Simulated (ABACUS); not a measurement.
# TiAl3 (I4/mmm) in ABACUS: a series of runs

One crystal, TiAl3, is run at these levels: r2SCAN; tasks: single point, relaxation of cell and atoms.

All numbers are computed with ABACUS 3.10.1; they aren't measurements. Logs are shortened: lines on timing, memory, paths and dates and some standing lists are left out, and cuts for length are marked.

## 1. Starting point

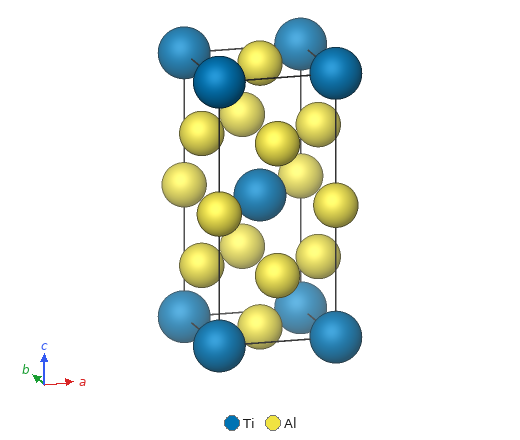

The structure, seen slightly off an axis (titanium blue, aluminium yellow).

The cell comes from a database or a generator and needn't be the stable form of this composition.

## 2. Single point, r2SCAN

INPUT

```
INPUT_PARAMETERS
suffix              TiAl3
calculation         scf
basis_type          pw
pseudo_dir          ./
symmetry            1
dft_functional      MGGA_X_R2SCAN+MGGA_C_R2SCAN
ecutwfc             97
pseudo_rcut         7
nspin               1
nbands              34
ks_solver           dav
smearing_method     fd
smearing_sigma      0.00367493
scf_thr             1e-08
scf_nmax            100
mixing_type         broyden
mixing_beta         0.7
cal_force           1
cal_stress          1
mixing_tau          1
out_chg             1
kpar                4
```

STRU

```
ATOMIC_SPECIES
Ti 47.8670 Ti_ONCV_PBE-1.2.upf
Al 26.9815 Al_ONCV_PBE-1.2.upf

LATTICE_CONSTANT
1.8897261246

LATTICE_VECTORS
-1.9111067713 1.9111067713 4.2806687947
1.9111067713 -1.9111067713 4.2806687947
1.9111067713 1.9111067713 -4.2806687947

ATOMIC_POSITIONS
Direct

Ti
0.0
1
0.0000000000 0.0000000000 0.0000000000 1 1 1

Al
0.0
3
0.2500000000 0.7500000000 0.5000000000 1 1 1
0.7500000000 0.2500000000 0.5000000000 1 1 1
0.5000000000 0.5000000000 0.0000000000 1 1 1
```

KPT

```
K_POINTS
0
Gamma
6 6 6 0 0 0
```

Potentials or basis: SG15 ONCV 1.2 PBE, plane waves.

On the command line:

```sh
$ OMP_NUM_THREADS=1 mpirun -np 4 abacus > log
```

running log:

```text
ABACUS v3.10.1

               Atomic-orbital Based Ab-initio Computation at UStc

 ------------------------------------------------------------------------------------

 READING GENERAL INFORMATION
                           global_out_dir = OUT.TiAl3/
                           global_in_card = INPUT
                               pseudo_dir = ./
                              orbital_dir =
                                    DSIZE = 4
                                    GSIZE = 1

 READING UNITCELL INFORMATION
                                    ntype = 2
                  lattice constant (Bohr) = 1.88973
              lattice constant (Angstrom) = 1

 READING ATOM TYPE 1
                               atom label = Ti
                      L=0, number of zeta = 1
                      L=1, number of zeta = 1
                      L=2, number of zeta = 1
             number of atom for this type = 1

 READING ATOM TYPE 2
                               atom label = Al
                      L=0, number of zeta = 1
                      L=1, number of zeta = 1
                      L=2, number of zeta = 1
             number of atom for this type = 3

                        TOTAL ATOM NUMBER = 4
DIRECT COORDINATES
    atom                   x                   y                   z     mag                  vx                  vy                  vz
taud_Ti1            0.0000000000        0.0000000000        0.0000000000  0.0000        0.0000000000        0.0000000000        0.0000000000
taud_Al1            0.2500000000        0.7500000000        0.5000000000  0.0000        0.0000000000        0.0000000000        0.0000000000
taud_Al2            0.7500000000        0.2500000000        0.5000000000  0.0000        0.0000000000        0.0000000000        0.0000000000
taud_Al3            0.5000000000        0.5000000000        0.0000000000  0.0000        0.0000000000        0.0000000000        0.0000000000

                          Volume (Bohr^3) = 422.025
                             Volume (A^3) = 62.5376

 Lattice vectors: (Cartesian coordinate: in unit of a_0)
             -1.91111            +1.91111            +4.28067
             +1.91111            -1.91111            +4.28067
             +1.91111            +1.91111            -4.28067
 Reciprocal vectors: (Cartesian coordinate: in unit of 2 pi/a_0)
                   +0           +0.261629           +0.116804
            +0.261629                  +0           +0.116804
            +0.261629           +0.261629                  +0
 The esolver type has been set to : ksdft_pw

                PAO radial cut off (Bohr) = 7

 Read in pseudopotential file is Ti_ONCV_PBE-1.2.upf
                     pseudopotential type = NC
          exchange-correlation functional = PBE
                 nonlocal core correction = 0
                        valence electrons = 12
                                     lmax = 2
                           number of zeta = 0
                     number of projectors = 6
                           L of projector = 0
                           L of projector = 0
                           L of projector = 1
                           L of projector = 1
                           L of projector = 2
                           L of projector = 2
 XC functional updated to : MGGA_X_R2SCAN+MGGA_C_R2SCAN
          exchange-correlation functional = MGGA_X_R2SCAN+MGGA_C_R2SCAN
                PAO radial cut off (Bohr) = 7

 Read in pseudopotential file is Al_ONCV_PBE-1.2.upf
                     pseudopotential type = NC
          exchange-correlation functional = PBE
                 nonlocal core correction = 0
                        valence electrons = 11
                                     lmax = 1
                           number of zeta = 0
                     number of projectors = 4
                           L of projector = 0
                           L of projector = 0
                           L of projector = 1
                           L of projector = 1
 XC functional updated to : MGGA_X_R2SCAN+MGGA_C_R2SCAN
          exchange-correlation functional = MGGA_X_R2SCAN+MGGA_C_R2SCAN
     initial pseudo atomic orbital number = 0

 SETUP THE ELECTRONS NUMBER
            electron number of element Ti = 12
      total electron number of element Ti = 12
            electron number of element Al = 11
      total electron number of element Al = 33
            AUTOSET number of electrons:  = 45
                           occupied bands = 23
                                   NBANDS = 34
                                   NLOCAL = 36

%%%%%%%%%%%%%%%%%%%%%%%%%%%%%%%%%%%%%%%%%%%%%%%%%%%%%%%%%%%%%%%%%%%%%%%%%%%%%%%%%%%%%%%%%%%%%%%%%%%%%%%%%%
 Warning: the number of valence electrons in pseudopotential > 4 for Ti: [Ar] 3d2 4s2
 Warning: the number of valence electrons in pseudopotential > 3 for Al: [Ne] 3s2 3p1
 Pseudopotentials with additional electrons can yield (more) accurate outcomes, but may be less efficient.
 If you're confident that your chosen pseudopotential is appropriate, you can safely ignore this warning.
%%%%%%%%%%%%%%%%%%%%%%%%%%%%%%%%%%%%%%%%%%%%%%%%%%%%%%%%%%%%%%%%%%%%%%%%%%%%%%%%%%%%%%%%%%%%%%%%%%%%%%%%%%

 SETUP THE PLANE WAVE BASIS
 energy cutoff for charge/potential (unit:Ry) = 388
            fft grid for charge/potential = [ 60, 60, 60 ]
                        fft grid division = [ 1, 1, 1 ]
        big fft grid for charge/potential = [ 60, 60, 60 ]
                                     nbxx = 216000
                                     nrxx = 216000

 SETUP PLANE WAVES FOR CHARGE/POTENTIAL
                    number of plane waves = 54319
                         number of sticks = 2535

 PARALLEL PW FOR CHARGE/POTENTIAL
     PROC   COLUMNS(POT)             PW
        1           2535          54319
 --------------- sum -------------------
        1           2535          54319
                            number of |g| = 3217
                                  max |g| = 35.0942
                                  min |g| = 0

----------- Double Check Mixing Parameters Begin ------------
mixing_type: broyden
mixing_beta: 0.7
mixing_gg0: 1
mixing_gg0_min: 0.1
mixing_ndim: 8
----------- Double Check Mixing Parameters End ------------

 LATTICE VECTORS: (CARTESIAN COORDINATE: IN UNIT OF A0)
             -1.91111            +1.91111            +4.28067
             +1.91111            -1.91111            +4.28067
             +1.91111            +1.91111            -4.28067
                       right hand lattice = 1
                                   NORM_A = 5.06249
                                   NORM_B = 5.06249
                                   NORM_C = 5.06249
                           ALPHA (DEGREE) = 135.642
                           BETA  (DEGREE) = 135.642
                           GAMMA (DEGREE) = 64.5347

 The lattice vectors have been changed (STRU_SIMPLE.cif)

(for optimal symmetric configuration:)
                             BRAVAIS TYPE = 6
                     BRAVAIS LATTICE NAME = 06. Tetrogonal I (body-centered)
                                    ibrav = 6
                                    IBRAV = 6
                                  BRAVAIS = BODY CENTERED TETROGONAL CELL
                       LATTICE CONSTANT A = 3.82221
                                C/A RATIO = 2.23989
Original cell was already a primitive cell.
                        ROTATION MATRICES = 16
              PURE POINT GROUP OPERATIONS = 16
                   SPACE GROUP OPERATIONS = 16
                              POINT GROUP = D_4h
               POINT GROUP IN SPACE GROUP = D_4h

 SETUP K-POINTS
                                    nspin = 1
                   Input type of k points = Monkhorst-Pack(Gamma)
                                   nkstot = 216
                       right hand lattice = 1
(for reciprocal lattice: )
                             BRAVAIS TYPE = 6
                     BRAVAIS LATTICE NAME = 06. Tetrogonal I (body-centered)
                                    ibrav = 6
                       right hand lattice = 1
(for k-lattice: )
                             BRAVAIS TYPE = 6
                     BRAVAIS LATTICE NAME = 06. Tetrogonal I (body-centered)
                                    ibrav = 6
                       right hand lattice = 1
                        ROTATION MATRICES = 16
                               nkstot_ibz = 30
K-POINTS REDUCTION ACCORDING TO SYMMETRY
     IBZ    DIRECT_X    DIRECT_Y    DIRECT_Z  WEIGHT  ibz2bz
       1  0.00000000  0.00000000  0.00000000  0.0046       0
       2 -0.16666667  0.00000000  0.16666667  0.0370       1
       3 -0.33333333  0.00000000  0.33333333  0.0370       2
       4  0.50000000  0.00000000  0.50000000  0.0185       3
       5 -0.16666667 -0.16666667  0.33333333  0.0370       7
       6  0.33333333  0.16666667  0.50000000  0.0741       8
[... 22 lines left out ...]
      29  0.33333333  0.33333333 -0.33333333  0.0093     100
      30  0.50000000  0.50000000  0.50000000  0.0046     129

                               nkstot now = 30
[... K-POINTS DIRECT COORDINATES: 30 rows ...]

           k-point number in this process = 8
       minimum distributed K point number = 7
[... stars of the k points ...]

[... K-POINTS CARTESIAN COORDINATES: 8 rows ...]

[... K-POINTS DIRECT COORDINATES: 8 rows ...]

 SETUP PLANE WAVES FOR WAVE FUNCTIONS
     energy cutoff for wavefunc (unit:Ry) = 97
              fft grid for wave functions = [ 60, 60, 60 ]
                    number of plane waves = 9179
                         number of sticks = 771

 PARALLEL PW FOR WAVE FUNCTIONS
     PROC   COLUMNS(POT)             PW
        1            771           9179
 --------------- sum -------------------
        1            771           9179

 SETUP NONLOCAL PSEUDOPOTENTIALS IN PLANE WAVE BASIS
 Ti non-local projectors:
 projector 1 L=0
 projector 2 L=0
 projector 3 L=1
 projector 4 L=1
 projector 5 L=2
 projector 6 L=2
 Al non-local projectors:
 projector 1 L=0
 projector 2 L=0
 projector 3 L=1
 projector 4 L=1
      TOTAL NUMBER OF NONLOCAL PROJECTORS = 42

 Init Non-Local PseudoPotential table :
 Init Non-Local-Pseudopotential done.

                                     npwx = 6812

 -------------------------------------------
 SELF-CONSISTENT
 -------------------------------------------
                                 init_chg = atomic

 PW ALGORITHM --------------- ION=   1  ELEC=   1--------------------------------

 Notice: Threshold on eigenvalues was too large.
 hsover_error=0.45 > DRHO=0.120078
 Origin diag ethr = 0.01
 New diag ethr = 0.00026684

 Density error is 0.117464324931
                          Error Threshold = 0.000266840308407
----------------------------------------------------------
     Energy           Rydberg                 eV
----------------------------------------------------------
 E_KohnSham     -530.8404871743      -7222.4553546668
 E_Harris       -535.7841650983      -7289.7175435100
 E_Fermi        0.9154185869         12.4549088370
----------------------------------------------------------
[... 75 lines left out ...]
 Density error is 1.46524009233e-09
                          Error Threshold = 2.77535098027e-10
----------------------------------------------------------
     Energy           Rydberg                 eV
----------------------------------------------------------
 E_KohnSham     -530.9642072523      -7224.1386526842
 E_KS(sigma->0) -530.9637795996      -7224.1328341713
 E_Harris       -530.9638278608      -7224.1334907985
 E_band         -120.8012193441      -1643.5849084279
 E_one_elec     -282.8924568562      -3848.9493344639
 E_Hartree      123.1890817102       1676.0734426457
 E_xc           -61.7019180681       -839.4976632553
 E_Ewald        -309.5580587328      -4211.7534605849
 E_entropy(-TS) -0.0008553053        -0.0116370258
 E_descf        0.0000000000         0.0000000000
 E_exx          0.0000000000         0.0000000000
 E_Fermi        0.8998920390         12.2436593148
----------------------------------------------------------

 charge density convergence is achieved
 final etot is -7224.1386527 eV
 EFERMI = 12.243659315 eV

 STATE ENERGY(eV) AND OCCUPATIONS    NSPIN == 1
 1/8 kpoint (Cartesian) = 0.0000 0.0000 0.0000 (6725 pws)
       1       -94.2087     0.00925926
       2       -94.1000     0.00925926
       3       -94.0955     0.00925926
       4       -53.6023     0.00925926
       5       -53.5089     0.00925926
       6       -53.5089     0.00925926
[... 206 lines left out ...]
      33        21.0459    5.19123e-78
      34        21.8203    9.74246e-85

[... levels at 2 further k points ...]

------------------------------------------------------------------------------------------
 TOTAL-FORCE (eV/Angstrom)
------------------------------------------------------------------------------------------
                       Ti1         0.0000000000         0.0000000000         0.0000000000
                       Al1         0.0000000000         0.0000000000         0.0000000000
                       Al2         0.0000000000         0.0000000000         0.0000000000
                       Al3         0.0000000000         0.0000000000         0.0000000000
------------------------------------------------------------------------------------------

----------------------------------------------------------------
 TOTAL-STRESS (KBAR)
----------------------------------------------------------------
         2.1040898598         0.0000000000        -0.0000000000
         0.0000000000         2.1040898598        -0.0000000000
         0.0000000000        -0.0000000000        -1.0365290602
----------------------------------------------------------------
 TOTAL-PRESSURE: 1.057217 KBAR

 --------------------------------------------
 !FINAL_ETOT_IS -7224.1386526841770319 eV
 --------------------------------------------
```

Wall time 2.4 min (4 MPI ranks of Intel Xeon 6975P-C (Granite Rapids), shared host); peak memory 0.76 GiB.

What came out:

```yaml
Free_energy: -7224.1387 eV
Pressure: 0.1 GPa
Band_gap_on_the_k_mesh: none (metal or under the smearing width)
```

Caveat: the k mesh is coarse (spacing up to 0.39 Å⁻¹), so the values aren't converged; the potentials were made for another functional, which shifts forces and pressure.

## 3. Relaxation of cell and atoms, r2SCAN

Edit INPUT of step 2 so:

```diff
@@ -2,3 +2,3 @@
 suffix              TiAl3
-calculation         scf
+calculation         cell-relax
 basis_type          pw
@@ -10,3 +10,3 @@
 nspin               1
-nbands              34
+nbands              28
 ks_solver           dav
@@ -21,3 +21,7 @@
 mixing_tau          1
-out_chg             1
+relax_nmax          60
+force_thr_ev        0.01
+relax_method        cg
+out_stru            1
+stress_thr          1
 kpar                4
```

STRU is that of step 2.

KPT is that of step 2.

Potentials or basis: SG15 ONCV 1.2 PBE, plane waves.

On the command line:

```sh
$ OMP_NUM_THREADS=1 mpirun -np 4 abacus > log
```

It took 3.3 min on 4 MPI ranks of Intel Xeon 6975P-C (Granite Rapids), shared host; peak memory 0.72 GiB.

The run converged. Its results:

* Free energy: -7224.1387 eV
* Relaxed volume: 15.66 Å³/atom
* Relaxed cell: a = 5.062 Å, b = 5.062 Å, c = 5.062 Å, α = 135.59°, β = 135.59°, γ = 64.61°
* Space group after relaxing (to 0.05 Å): I4/mmm (No. 139)
* Energy gained by relaxing: 0.0 meV/atom
* Ionic steps: 2
* Pressure after relaxing: -0.1 GPa
* Band gap on the k mesh: none (metal or under the smearing width)

Final structure:
```yaml
crystal:
  lattice:
    - [-1.91310, 1.91310, 4.27855]
    - [1.91310, -1.91310, 4.27855]
    - [1.91310, 1.91310, -4.27855]
  atoms:
    - { symbol: Ti, position: [0.00000, 0.00000, 0.00000] }
    - { symbol: Al, position: [0.25000, 0.75000, 0.50000] }
    - { symbol: Al, position: [0.75000, 0.25000, 0.50000] }
    - { symbol: Al, position: [0.50000, 0.50000, 0.00000] }
```

Levels at points of the mesh, in eV from the Fermi level:
| k point | band 21 | band 22 | band 23 | band 24 | band 25 | band 26 |
| --- | --- | --- | --- | --- | --- | --- |
| (0.00, 0.00, 0.00) | -1.33 | -1.33 | 0.86 | 1.72 | 1.72 | 2.11 |
| (0.50, 0.00, 0.50) | -1.17 | -0.28 | 0.56 | 2.05 | 2.14 | 2.94 |
| (0.50, 0.50, 0.00) | -3.09 | -2.41 | -1.08 | 1.92 | 2.22 | 2.73 |
| (0.50, 0.50, 0.50) | -1.07 | -0.33 | 0.77 | 0.77 | 0.99 | 3.18 |

Caveat: the k mesh is coarse (spacing up to 0.39 Å⁻¹), so the values aren't converged; the potentials were made for another functional, which shifts forces and pressure.
